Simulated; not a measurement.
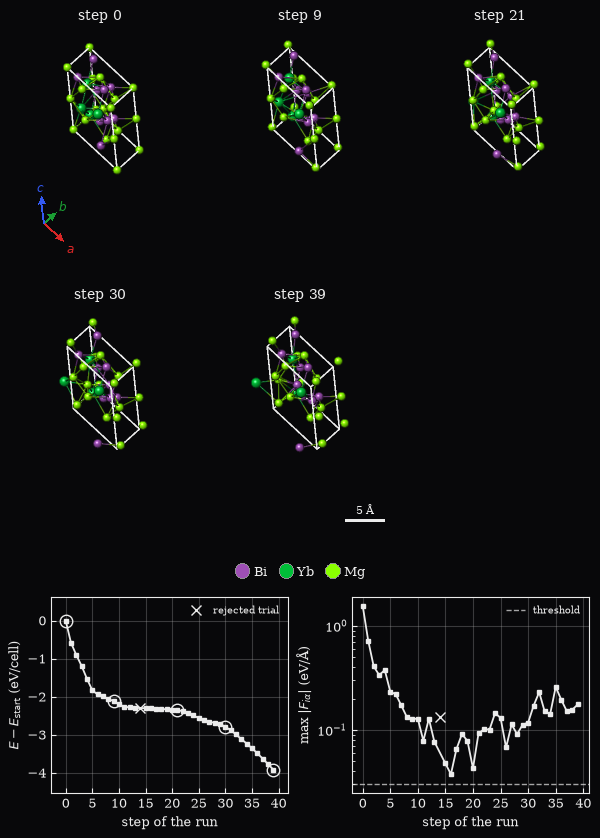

Frames of a relaxation of a defect cell of composition YbMg$_{2}$Bi$_{2}$, marked on the history of the run. A ball-and-stick model of the cell of the calculation (origin shifted), seen slightly off an axis.

Atoms near the defect were shaken at random by about 0.03 Å in each direction, so part of the fall in energy undoes that.

The calculation used DFT PBE, scalar-relativistic, plane waves, PAW.

The input:
```yaml
crystal:
  lattice:
    - [4.7931895664, -2.9e-09, 7.6458229578]
    - [4.7931895664, -2.9e-09, -7.6458229578]
    - [-4.7931895613, 8.3020478622, 0.0]
  atoms:
    - { symbol: Bi, position: [-0.0025087451, -0.0048973349, -0.0076651917] }
    - { symbol: Yb, position: [0.0, 0.0, 0.5] }
    - { symbol: Yb, position: [0.5, 0.5, 0.0] }
    - { symbol: Yb, position: [0.5, 0.5, 0.5] }
    - { symbol: Mg, position: [0.6522192758, 0.0247665812, 0.1685527796] }
    - { symbol: Mg, position: [0.6510939866, 0.0156860028, 0.6680054289] }
    - { symbol: Mg, position: [0.1442857836, 0.5149692914, 0.1601690289] }
    - { symbol: Mg, position: [0.1485970951, 0.5180695716, 0.6666666667] }
    - { symbol: Mg, position: [0.354298181, 0.9832820779, 0.3377589483] }
    - { symbol: Mg, position: [0.3540790785, 0.9821298248, 0.8364812734] }
    - { symbol: Mg, position: [0.8514029049, 0.4819304284, 0.3333333333] }
    - { symbol: Mg, position: [0.8494968426, 0.4827944966, 0.8362634914] }
    - { symbol: Yb, position: [0.4552601363, 0.2212459169, 0.1689500896] }
    - { symbol: Bi, position: [0.4519416738, 0.2147249929, 0.6666666667] }
    - { symbol: Bi, position: [0.9551626594, 0.7147545908, 0.1652309067] }
    - { symbol: Bi, position: [0.9520576617, 0.7177388627, 0.6660109096] }
    - { symbol: Bi, position: [0.5480583262, 0.7852750071, 0.3333333333] }
    - { symbol: Bi, position: [0.5448647134, 0.7861820587, 0.8318685326] }
    - { symbol: Bi, position: [0.051766166, 0.2844808933, 0.3361131773] }
    - { symbol: Bi, position: [0.0444706424, 0.2842728496, 0.8274566082] }
basis:
  ecutwfc: 420
  xc_grid: 2
kpoints:
  mp_grid: { grid: [3, 3, 3], shift: [0.0, 0.0, 0.0] }
hamiltonian:
  xc: pbe
scf:
  occupations: { method: gaussian, width: 0.05 }
output:
  forces: true
  stress: false
  eigenvalues: true
relax:
  adjacent_minimum: "off"
  f_tol: 0.03
  max_steps: 40
```

Launched with:
```bash
dft run input.yaml --threads 8 --pin off --max-ram 14336MiB --backend cpu --events-out ev --progress --plain --runs-dir out
```

Q: Describe the path.

A: The relaxation stopped without meeting its thresholds, so the last structure isn't shown to be converged. It used up its limit of 40 steps. Over 38 accepted moves (39 points after the start) the energy falls by 3.912 eV per cell of the calculation. The largest force component goes from 1.6 to 0.18 eV/Å. The line search rejected the trial step at point 14 of the run, counted from 0. The atom that moves furthest is Mg11 (3.58 Å roughly along [−3 −1 −1]). Largest moves by element: Mg 3.58 Å, Yb 3.51 Å, Bi 3.04 Å. The cell doesn't change. Some distances before and after: Mg10–Bi16 7.374 → 3.432 Å, Mg11–Bi19 6.646 → 2.917 Å, Yb13–Bi18 6.663 → 3.064 Å, Mg11–Bi19 (another image) 3.042 → 6.559 Å. New near contacts form, among them: Bi1–Yb2 (4.74 → 3.21 Å), Bi1–Yb4 (4.74 → 3.31 Å), Mg11–Bi19 (6.65 → 2.92 Å), Mg5–Bi16 (5.63 → 2.91 Å). Near contacts open, among them: Bi1–Bi18 (3.32 → 5.14 Å), Mg5–Yb13 (3.01 → 6.21 Å), Mg9–Yb13 (3.00 → 4.48 Å), Yb2–Bi16 (3.28 → 4.42 Å). Among the angles between lasting bonds that change: Bi1–Yb13–Mg11 168.8° → 95.9°, Yb3–Mg11–Bi16 113.9° → 65.5°, Bi1–Bi16–Mg11 167.3° → 119.5°. Cost: 14 min on 8 threads of Intel(R) Xeon(R) 6975P-C (Granite Rapids) (shared host), peak memory 4.6 GiB. From step 0 to 9: Yb13 moves most (1.14 Å), energy −2.116 eV per cell of the calculation. From step 9 to 21: Mg11 moves most (0.88 Å), energy −0.234 eV per cell of the calculation. From step 21 to 30: Bi atoms move most (1.35 Å), energy −0.437 eV per cell of the calculation. From step 30 to 39: Bi16 moves most (1.62 Å), energy −1.124 eV per cell of the calculation.

Limits of the set-up: 4f states are treated without a Hubbard U.
